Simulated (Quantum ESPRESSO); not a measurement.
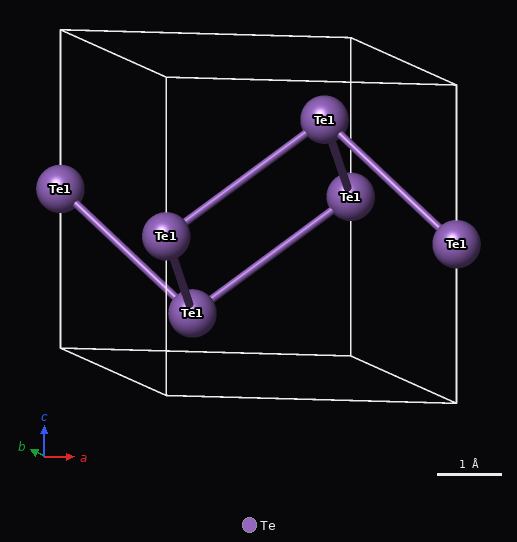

*The structure (ball-and-stick view of the cell 3 times as large as that of the calculation, set on its symmetry axes, seen slightly off an axis; atoms are numbered from 1 in the order of the input).*

**Wannier calculation of Te (part 1 of 2)**

- system: Te (R-3m, 1 atom in the cell)
- method: Kohn-Sham DFT of a periodic cell, PBE, SG15 PBE 1.2, no spin polarisation (Quantum ESPRESSO 7.5)

The structure derives from a Materials Project entry.

### Input file
```
&CONTROL
  calculation = 'scf'
  prefix = 'pwscf'
  outdir = './tmp'
  pseudo_dir = './pseudo'
  tprnfor = .true.
  tstress = .true.
  disk_io = 'low'
/
&SYSTEM
  ibrav = 0
  nat = 1
  ntyp = 1
  ecutwfc = 70
  nbnd = 14
  occupations = 'smearing'
  smearing = 'fd'
  degauss = 0.00367493
/
&ELECTRONS
  conv_thr = 2d-10
  electron_maxstep = 120
  mixing_beta = 0.5
/
ATOMIC_SPECIES
Te   127.6000 Te_ONCV_PBE-1.2.upf
CELL_PARAMETERS angstrom
   2.3059043427    1.3313144930    1.6909537039
  -2.3059043427    1.3313144930    1.6909537039
   0.0000000000   -2.6626289860    1.6909537039
ATOMIC_POSITIONS crystal
Te     0.5000000000    0.5000000000    0.5000000000
K_POINTS automatic
7 7 7 0 0 0
```

### File pw2wan.in
```
&INPUTPP
  prefix = 'pwscf'
  outdir = './tmp'
  seedname = 'w'
  write_mmn = .true.
  write_amn = .true.
/
```

### File bands.in
```
&CONTROL
  calculation = 'bands'
  prefix = 'pwscf'
  outdir = './tmp'
  pseudo_dir = './pseudo'
  disk_io = 'low'
/
&SYSTEM
  ibrav = 0
  nat = 1
  ntyp = 1
  ecutwfc = 70
  nbnd = 16
  occupations = 'smearing'
  smearing = 'fd'
  degauss = 0.00367493
/
&ELECTRONS
  conv_thr = 1d-08
  electron_maxstep = 120
  mixing_beta = 0.5
  diago_full_acc = .true.
/
ATOMIC_SPECIES
Te   127.6000 Te_ONCV_PBE-1.2.upf
CELL_PARAMETERS angstrom
   2.3059043427    1.3313144930    1.6909537039
  -2.3059043427    1.3313144930    1.6909537039
   0.0000000000   -2.6626289860    1.6909537039
ATOMIC_POSITIONS crystal
Te     0.5000000000    0.5000000000    0.5000000000
K_POINTS crystal
77
  0.00000000   0.00000000   0.00000000 1
  0.03898100  -0.04435200   0.03898100 1
  0.07796200  -0.08870500   0.07796200 1
  0.11694300  -0.13305700   0.11694300 1
  0.15592400  -0.17741000   0.15592400 1
  0.19490500  -0.22176200   0.19490500 1
  0.23388500  -0.26611500   0.23388500 1
  0.27286600  -0.31046700   0.27286600 1
  0.31184700  -0.35481900   0.31184700 1
  0.35082800  -0.39917200   0.35082800 1
  0.38980900  -0.44352400   0.38980900 1
  0.42879000  -0.48787700   0.42879000 1
  0.46777100  -0.53222900   0.46777100 1
  0.50000000  -0.50000000   0.50000000 1
  0.49539600  -0.43317600   0.49539600 1
  0.49079200  -0.36635100   0.49079200 1
  0.48618800  -0.29952700   0.48618800 1
  0.48158300  -0.23270200   0.48158300 1
  0.47697900  -0.16587800   0.47697900 1
  0.47237500  -0.09905300   0.47237500 1
  0.46777100  -0.03222900   0.46777100 1
  0.46316700   0.03459500   0.46316700 1
  0.45856300   0.10142000   0.45856300 1
  0.45395900   0.16824400   0.45395900 1
  0.44935400   0.23506900   0.44935400 1
  0.44475000   0.30189300   0.44475000 1
  0.44014600   0.36871800   0.44014600 1
  0.43554200   0.43554200   0.43554200 1
  0.39924700   0.39924700   0.39924700 1
  0.36295200   0.36295200   0.36295200 1
  0.32665600   0.32665600   0.32665600 1
  0.29036100   0.29036100   0.29036100 1
  0.25406600   0.25406600   0.25406600 1
  0.21777100   0.21777100   0.21777100 1
  0.18147600   0.18147600   0.18147600 1
  0.14518100   0.14518100   0.14518100 1
  0.10888500   0.10888500   0.10888500 1
  0.07259000   0.07259000   0.07259000 1
  0.03629500   0.03629500   0.03629500 1
  0.00000000   0.00000000   0.00000000 1
  0.05000000  -0.05000000   0.00000000 1
  0.10000000  -0.10000000   0.00000000 1
  0.15000000  -0.15000000   0.00000000 1
  0.20000000  -0.20000000   0.00000000 1
  0.25000000  -0.25000000   0.00000000 1
  0.30000000  -0.30000000   0.00000000 1
  0.35000000  -0.35000000   0.00000000 1
  0.40000000  -0.40000000   0.00000000 1
  0.45000000  -0.45000000   0.00000000 1
  0.50000000  -0.50000000   0.00000000 1
  0.50460400  -0.49539600  -0.06682400 1
  0.50920800  -0.49079200  -0.13364900 1
  0.51381200  -0.48618800  -0.20047300 1
  0.51841700  -0.48158300  -0.26729800 1
  0.52302100  -0.47697900  -0.33412200 1
  0.52762500  -0.47237500  -0.40094700 1
  0.53222900  -0.46777100  -0.46777100 1
  0.56445800  -0.43554200  -0.43554200 1
  0.55729600  -0.38714800  -0.38714800 1
  0.55013400  -0.33875500  -0.33875500 1
  0.54297200  -0.29036100  -0.29036100 1
  0.53581000  -0.24196800  -0.24196800 1
  0.52864800  -0.19357400  -0.19357400 1
  0.52148600  -0.14518100  -0.14518100 1
  0.51432400  -0.09678700  -0.09678700 1
  0.50716200  -0.04839400  -0.04839400 1
  0.50000000   0.00000000   0.00000000 1
  0.50000000  -0.05000000   0.05000000 1
  0.50000000  -0.10000000   0.10000000 1
  0.50000000  -0.15000000   0.15000000 1
  0.50000000  -0.20000000   0.20000000 1
  0.50000000  -0.25000000   0.25000000 1
  0.50000000  -0.30000000   0.30000000 1
  0.50000000  -0.35000000   0.35000000 1
  0.50000000  -0.40000000   0.40000000 1
  0.50000000  -0.45000000   0.45000000 1
  0.50000000  -0.50000000   0.50000000 1
```

Machine: 1 thread of Arm Neoverse V2, 24 GiB of memory available, shared host.

Launch command:
```bash
OMP_NUM_THREADS=1 pw.x -in pw.in > pw.out
OMP_NUM_THREADS=1 pw.x -in nscf.in > nscf.out
wannier90.x -pp w
OMP_NUM_THREADS=1 pw2wannier90.x -in pw2wan.in > pw2wan.out
wannier90.x w
OMP_NUM_THREADS=1 pw.x -in bands.in > bands.out
```

### What the program printed
```
This program is part of the open-source Quantum ESPRESSO suite
     for quantum simulation of materials; please cite
         "P. Giannozzi et al., J. Phys.:Condens. Matter 21 395502 (2009);
         "P. Giannozzi et al., J. Phys.:Condens. Matter 29 465901 (2017);
         "P. Giannozzi et al., J. Chem. Phys. 152 154105 (2020);
          URL
     in publications or presentations arising from this work. More details at

     Message from routine setup:
     using ibrav=0 with symmetry is DISCOURAGED, use correct ibrav instead

     G-vector sticks info
     --------------------
     sticks:   dense  smooth     PW     G-vecs:    dense   smooth      PW
     Sum         787     787    235                16643    16643    2745

     Using Slab Decomposition

     bravais-lattice index     =            0
     lattice parameter (alat)  =       5.9606  a.u.
     unit-cell volume          =     210.1849 (a.u.)^3
     number of atoms/cell      =            1
     number of atomic types    =            1
     number of electrons       =        16.00
     number of Kohn-Sham states=           14
     kinetic-energy cutoff     =      70.0000  Ry
     charge density cutoff     =     280.0000  Ry
     scf convergence threshold =      2.0E-10
     mixing beta               =       0.5000
     number of iterations used =            8  plain     mixing
     Exchange-correlation= PBE
                           (   1   4   3   4   0   0   0)

     celldm(1)=   5.960556  celldm(2)=   0.000000  celldm(3)=   0.000000
     celldm(4)=   0.000000  celldm(5)=   0.000000  celldm(6)=   0.000000

     crystal axes: (cart. coord. in units of alat)
               a(1) = (   0.731061   0.422078   0.536098 )
               a(2) = (  -0.731061   0.422078   0.536098 )
               a(3) = (   0.000000  -0.844156   0.536098 )

     reciprocal axes: (cart. coord. in units 2 pi/alat)
               b(1) = (  0.683938  0.394872  0.621777 )
               b(2) = ( -0.683938  0.394872  0.621777 )
               b(3) = (  0.000000 -0.789743  0.621777 )

     PseudoPot. # 1 for Te read from file:
     Te_ONCV_PBE-1.2.upf
     Pseudo is Norm-conserving, Zval = 16.0
     Generated using ONCVPSP code by D. R. Hamann
     Using radial grid of  602 points,  6 beta functions with:
                l(1) =   0
                l(2) =   0
                l(3) =   1
                l(4) =   1
                l(5) =   2
                l(6) =   2

     atomic species   valence    mass     pseudopotential
     Te               16.00   127.60000     Te( 1.00)

     12 Sym. Ops., with inversion, found

   Cartesian axes

     site n.     atom                  positions (alat units)
         1        Te     tau(   1) = (   0.0000000   0.0000000   0.8041463  )

     number of k points=    44  Fermi-Dirac smearing, width (Ry)=  0.0037
                       cart. coord. in units 2pi/alat
        k(    1) = (   0.0000000   0.0000000   0.0000000), wk =   0.0058309
        k(    2) = (   0.0000000  -0.1128205   0.0888253), wk =   0.0349854
        k(    3) = (   0.0000000  -0.2256410   0.1776507), wk =   0.0349854
        k(    4) = (   0.0000000  -0.3384615   0.2664760), wk =   0.0349854
        k(    5) = (  -0.0977054  -0.0564102   0.1776507), wk =   0.0349854
        k(    6) = (  -0.0977054  -0.1692307   0.2664760), wk =   0.0699708
        k(    7) = (  -0.0977054  -0.2820512   0.3553014), wk =   0.0699708
        k(    8) = (  -0.0977054   0.3948717  -0.1776507), wk =   0.0699708
        k(    9) = (  -0.0977054   0.2820512  -0.0888253), wk =   0.0699708
        k(   10) = (  -0.0977054   0.1692307  -0.0000000), wk =   0.0349854
        k(   11) = (  -0.1954108  -0.1128205   0.3553014), wk =   0.0349854
        k(   12) = (  -0.1954108  -0.2256410   0.4441267), wk =   0.0699708
        k(   13) = (  -0.1954108   0.4512819  -0.0888253), wk =   0.0699708
        k(   14) = (  -0.1954108   0.3384615  -0.0000000), wk =   0.0349854
        k(   15) = (  -0.2931162  -0.1692307   0.5329521), wk =   0.0349854
        k(   16) = (  -0.2931162   0.5076922  -0.0000000), wk =   0.0349854
        k(   17) = (   0.0000000  -0.0000000   0.2664760), wk =   0.0116618
        k(   18) = (   0.0000000  -0.1128205   0.3553014), wk =   0.0349854
        k(   19) = (   0.0000000  -0.2256410   0.4441267), wk =   0.0349854
        k(   20) = (   0.0000000   0.4512819  -0.0888253), wk =   0.0349854
        k(   21) = (   0.0000000   0.3384615  -0.0000000), wk =   0.0349854
        k(   22) = (   0.0000000   0.2256410   0.0888253), wk =   0.0349854
        k(   23) = (  -0.0977054  -0.0564102   0.4441267), wk =   0.0349854
        k(   24) = (  -0.0977054  -0.1692307   0.5329521), wk =   0.0699708
        k(   25) = (  -0.0977054   0.5076922  -0.0000000), wk =   0.0699708
        k(   26) = (  -0.0977054   0.3948717   0.0888253), wk =   0.0699708
        k(   27) = (  -0.0977054   0.2820512   0.1776507), wk =   0.0699708
        k(   28) = (  -0.1954108  -0.1128205   0.6217774), wk =   0.0349854
        k(   29) = (  -0.1954108   0.5641024   0.0888253), wk =   0.0699708
        k(   30) = (  -0.1954108   0.4512819   0.1776507), wk =   0.0699708
        k(   31) = (  -0.1954108   0.3384615   0.2664760), wk =   0.0699708
        k(   32) = (   0.3908216   0.2256410  -0.4441267), wk =   0.0349854
        k(   33) = (   0.3908216   0.1128205  -0.3553014), wk =   0.0699708
        k(   34) = (   0.2931162   0.1692307  -0.2664760), wk =   0.0349854
        k(   35) = (   0.0000000  -0.0000000   0.5329521), wk =   0.0116618
        k(   36) = (   0.0000000  -0.1128205   0.6217774), wk =   0.0349854
        k(   37) = (   0.0000000   0.5641024   0.0888253), wk =   0.0349854
        k(   38) = (   0.0000000   0.4512819   0.1776507), wk =   0.0349854
        k(   39) = (  -0.0977054  -0.0564102   0.7106028), wk =   0.0349854
        k(   40) = (  -0.0977054   0.6205127   0.1776507), wk =   0.0699708
        k(   41) = (  -0.0977054   0.5076922   0.2664760), wk =   0.0699708
        k(   42) = (   0.4885270   0.2820512  -0.3553014), wk =   0.0349854
        k(   43) = (   0.0000000  -0.0000000   0.7994281), wk =   0.0116618
        k(   44) = (   0.0000000   0.6769229   0.2664760), wk =   0.0349854

     Dense  grid:    16643 G-vectors     FFT dimensions: (  32,  32,  32)

     Initial potential from superposition of free atoms

     starting charge      15.9612, renormalised to      16.0000
     Starting wfcs are random

     Self-consistent Calculation

     iteration #  1     ecut=    70.00 Ry     beta= 0.50
     Davidson diagonalization with overlap
     ethr =  1.00E-02,  avg # of iterations =  8.4

     Threshold (ethr) on eigenvalues was too large:
     Diagonalizing with lowered threshold

     Davidson diagonalization with overlap
     ethr =  2.53E-05,  avg # of iterations =  7.1

     total energy              =    -174.77272800 Ry
     estimated scf accuracy    <       0.00266019 Ry

     iteration #  2     ecut=    70.00 Ry     beta= 0.50
     Davidson diagonalization with overlap
     ethr =  1.66E-05,  avg # of iterations =  1.0

     total energy              =    -174.77295511 Ry
     estimated scf accuracy    <       0.00042223 Ry

     iteration #  3     ecut=    70.00 Ry     beta= 0.50
     Davidson diagonalization with overlap
     ethr =  2.64E-06,  avg # of iterations =  2.0

     total energy              =    -174.77299055 Ry
     estimated scf accuracy    <       0.00003125 Ry

     iteration #  4     ecut=    70.00 Ry     beta= 0.50
     Davidson diagonalization with overlap
     ethr =  1.95E-07,  avg # of iterations =  1.1

     total energy              =    -174.77299200 Ry
     estimated scf accuracy    <       0.00000005 Ry

     iteration #  5     ecut=    70.00 Ry     beta= 0.50
     Davidson diagonalization with overlap
     ethr =  2.91E-10,  avg # of iterations =  3.4

     total energy              =    -174.77299206 Ry
     estimated scf accuracy    <          9.4E-09 Ry

     iteration #  6     ecut=    70.00 Ry     beta= 0.50
     Davidson diagonalization with overlap
     ethr =  5.85E-11,  avg # of iterations =  2.0

     total energy              =    -174.77299207 Ry
     estimated scf accuracy    <          1.0E-09 Ry

     iteration #  7     ecut=    70.00 Ry     beta= 0.50
     Davidson diagonalization with overlap
     ethr =  6.56E-12,  avg # of iterations =  2.0

     End of self-consistent calculation

          k = 0.0000 0.0000 0.0000 (  2085 PWs)   bands (ev):

   -26.3174 -26.3174 -26.2522 -26.2522 -26.2308  -2.7808  12.1664  12.6556
    12.6556  17.3686  17.3686  17.9188  28.4782  28.4783

          k = 0.0000-0.1128 0.0888 (  2067 PWs)   bands (ev):

   -26.3173 -26.3051 -26.2551 -26.2529 -26.2325  -2.5280  10.2281  12.5478
    12.8618  17.6188  18.0121  20.3444  25.8553  26.0171

          k = 0.0000-0.2256 0.1777 (  2073 PWs)   bands (ev):

   -26.3174 -26.2794 -26.2614 -26.2545 -26.2345  -1.8358   7.2209  13.0611
    13.3915  18.2930  18.8802  22.7652  23.5701  24.9939

          k = 0.0000-0.3385 0.2665 (  2076 PWs)   bands (ev):

   -26.3176 -26.2677 -26.2663 -26.2507 -26.2322  -1.0519   5.1892  13.5760
    13.9171  18.9752  20.0809  21.4899  22.5595  23.3862

          k =-0.0977-0.0564 0.1777 (  2059 PWs)   bands (ev):

   -26.3113 -26.2992 -26.2567 -26.2543 -26.2344  -2.2485  10.2425  10.3469
    12.9135  18.1346  20.7823  20.8093  25.5064  26.2190

          k =-0.0977-0.1692 0.2665 (  2073 PWs)   bands (ev):

   -26.3094 -26.2771 -26.2626 -26.2542 -26.2369  -1.5387   7.3192  10.7964
    13.4352  18.9061  20.8022  22.8290  23.5347  25.4309

          k =-0.0977-0.2821 0.3553 (  2077 PWs)   bands (ev):

   -26.3096 -26.2692 -26.2672 -26.2484 -26.2334  -0.7709   5.3696  11.5162
    13.9574  18.9433  19.8429  22.5367  22.8491  23.5043

          k =-0.0977 0.3949-0.1777 (  2076 PWs)   bands (ev):

   -26.3096 -26.2693 -26.2675 -26.2484 -26.2333  -0.8301   5.4955  11.8470
    13.9614  18.2101  19.7048  22.0035  22.2388  24.1526

          k =-0.0977 0.2821-0.0888 (  2071 PWs)   bands (ev):

   -26.3093 -26.2770 -26.2633 -26.2543 -26.2368  -1.6284   7.6035  11.3575
    13.4429  18.6219  19.3508  21.3339  23.3506  25.3671

          k =-0.0977 0.1692-0.0000 (  2065 PWs)   bands (ev):

   -26.3112 -26.2990 -26.2573 -26.2543 -26.2344  -2.3019  10.4810  10.8051
    12.9186  18.0109  20.1005  20.2251  22.9840  25.8281

          k =-0.1954-0.1128 0.3553 (  2077 PWs)   bands (ev):
```

Time and hardware: the Quantum ESPRESSO run behind this took 66 s of wall time on one thread of Arm Neoverse V2. The machine was shared with other jobs, which can slow a run.
